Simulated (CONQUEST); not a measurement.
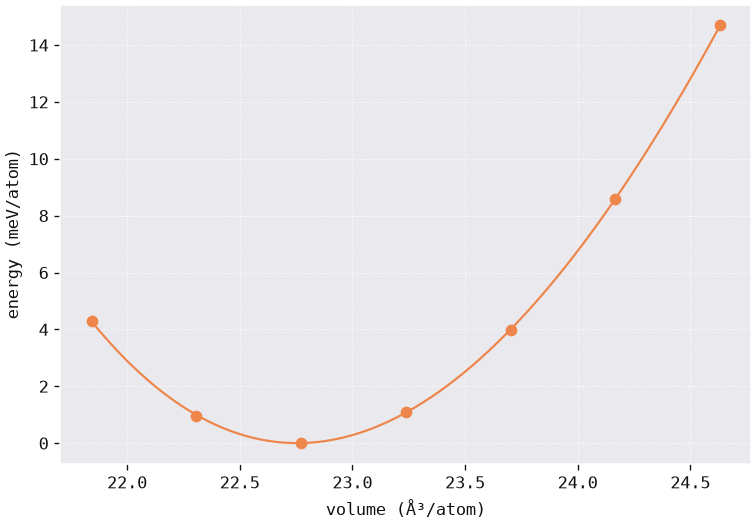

The picture above shows the energy against volume.

Computed with CONQUEST 1.3: DFT in numerical atomic orbitals with pseudopotentials, no spin polarisation; energies at scaled volumes of the given cell, shape and fractions fixed, counted from the fit's minimum, third-order Birch-Murnaghan fit. Level: PBEsol.

**For which of these solids was it computed?**
A. GaSb, F-43m (No. 216)
B. InGaAs₂, P-4m2 (No. 115)
C. NbTe₄, P4cc (No. 103)
D. Mg, P6_3/mmc (No. 194)

D, Mg: energy from 0.01 meV/atom to 14.69 meV/atom, V0 22.75 Å³/atom, B0 34.9 GPa. The others give: NbTe₄, energy from 0.04 meV/atom to 27.14 meV/atom, V0 29.38 Å³/atom, B0 74.4 GPa; GaSb, energy from 0.12 meV/atom to 20.37 meV/atom, V0 28.68 Å³/atom, B0 52.9 GPa; InGaAs₂, energy from 0.00 meV/atom to 42.94 meV/atom, V0 25.57 Å³/atom, B0 59.5 GPa.

For InGaAs₂, limits of the calculation: the atomic fractions, and in a volume scan the shape, are frozen while scaling, which makes layered, chain and framework solids too stiff.

For Mg, limits of the calculation: the atomic fractions, and in a volume scan the shape, are frozen while scaling, which makes layered, chain and framework solids too stiff.

For NbTe₄, limits of the calculation: the atomic fractions, and in a volume scan the shape, are frozen while scaling, which makes layered, chain and framework solids too stiff.

Timing: 4 timed runs behind this (PBEsol equation of state) took 6.8 to 16 min of wall time each, on one thread of various AMD EPYC and Intel Xeon processors. The hosts were shared, so the times are rough.
